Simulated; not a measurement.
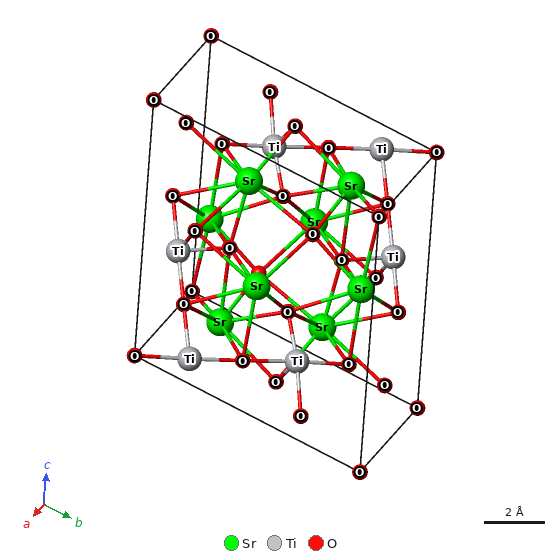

An orthographic ball-and-stick view of the structure, slightly off an axis. Thin lines show the supercell, with boundary atoms drawn in all their periodic places. The host is SrTiO3, in a cell of 35 sites, and the cell is neutral.

**Where does the cell differ from the host, and how?**

A titanium vacancy. Around the empty site lie six O at about 2.1 Å.

Computational set-up: DFT PBEsol, scalar-relativistic, plane waves, PAW, a basis cut at 420 eV, k-points on a 3×3×3 grid, Gaussian smearing of 0.02 eV, collinear spins.

**Is a magnetic moment found?**

Yes, a net moment of 4.0 μB per cell in this solution.

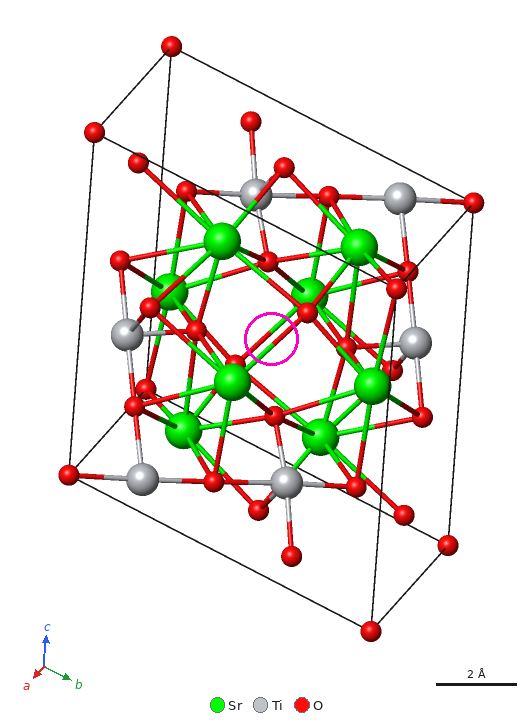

The same cell with a ring at the defect's site.

The atoms were relaxed in the host's cell with the program, DFT PBEsol, scalar-relativistic, plane waves, PAW.

Timing: the PBEsol relaxation behind this (34 atoms in its input) took 12 min on 8 threads of Arm Neoverse V2, with a peak memory of 3.5 GiB. The machine was shared, so the time is rough. The program was a development build.
